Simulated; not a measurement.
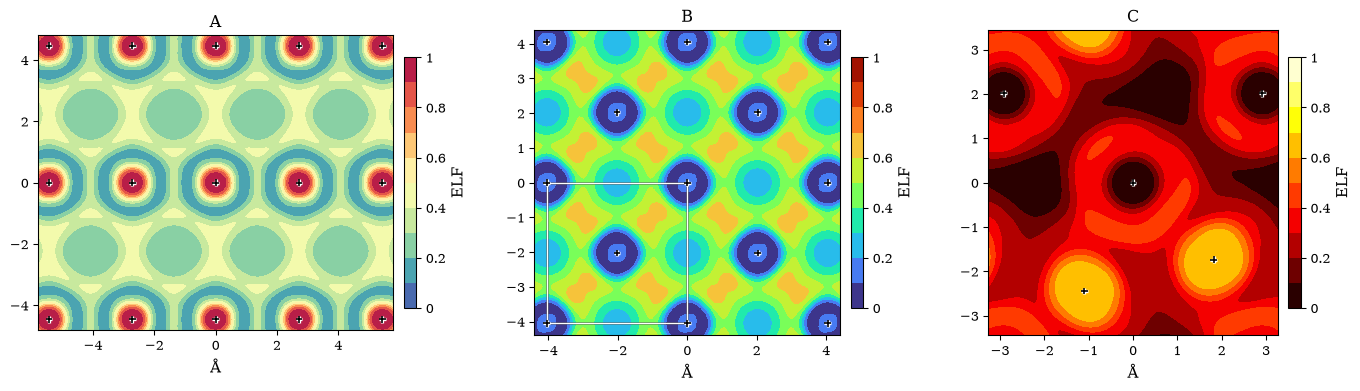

The ELF of 3 systems, each on a plane through atoms (crosses mark nuclei in the plane).

Level of theory: DFT r2SCAN, scalar-relativistic, plane waves, PAW.

System 1: CoSn₂, the (110) plane of the conventional cell. Space group I4/mcm; started from the database_140 prototype, which need not be the ambient phase; the program warned that a starting moment wasn't kept; spin-polarised, but the moments vanished.

```xyz
12
Lattice="6.3060 0.0000 0.0000 0.0000 6.3060 0.0000 0.0000 0.0000 5.4364" Properties=species:S:1:pos:R:3 pbc="T T T"
Co    0.0000    0.0000    1.3591
Co    3.1530    3.1530    4.0773
Co    0.0000    0.0000    4.0773
Co    3.1530    3.1530    1.3591
Sn    1.0509    4.2039    0.0000
Sn    4.2039    1.0509    2.7182
Sn    2.1021    1.0509    0.0000
Sn    5.2551    4.2039    2.7182
Sn    5.2551    2.1021    0.0000
Sn    2.1021    5.2551    2.7182
Sn    1.0509    2.1021    2.7182
Sn    4.2039    5.2551    0.0000
```

System 2: Al, the (100) plane of the conventional cell. Space group Fm-3m; computed pressure about −3 GPa in this cell; computed without spin polarisation.

```
CELL_PARAMETERS angstrom
4.04796 0.00000 0.00000
0.00000 4.04796 0.00000
0.00000 0.00000 4.04796
ATOMIC_POSITIONS crystal
Al 0.00000 0.00000 0.00000
Al 0.50000 0.50000 0.00000
Al 0.50000 0.00000 0.50000
Al 0.00000 0.50000 0.50000
```

System 3: GePt, the (010) plane of the conventional cell. Space group Pnma; computed pressure about −5 GPa in this cell.

```
Ge Pt
1.0
     5.82882    0.00000    0.00000
     0.00000    3.74384    0.00000
     0.00000    0.00000    6.18917
Ge Pt
4 4
Direct
  0.18671 0.25000 0.58748
  0.31329 0.75000 0.08748
  0.68671 0.25000 0.91252
  0.81329 0.75000 0.41252
  0.99813 0.25000 0.19298
  0.50187 0.75000 0.69298
  0.49813 0.25000 0.30702
  0.00187 0.75000 0.80702
```

Question: Which map belongs to which system?

Answer: Panel A is system 1, CoSn₂: the plane holds Co. Co–Co (2.72 Å): the ELF is about 0.35 at the midpoint. Panel B is system 2, Al: the plane holds Al. Al–Al (2.86 Å): the ELF peaks at about 0.65 between the atoms. Panel C is system 3, GePt: the plane holds Ge and Pt. Ge–Pt (2.51 Å): the ELF is about 0.40 at the midpoint.

Wall-clock times: r2SCAN single point (2 runs), 8.2 s to 4.8 min each on 1 to 2 threads; r2SCAN cell relaxation (6 atoms), 22 min on one thread. They ran on various AMD EPYC and Arm Neoverse processors. Launch command of the longest: `dft run input.yaml --threads 1 --pin off --max-ram 3072MiB --backend cpu --events-out ev --progress --plain --runs-dir out`. Each time covers all that its run computed. The hosts were shared, so the times are rough. The program was a development build.
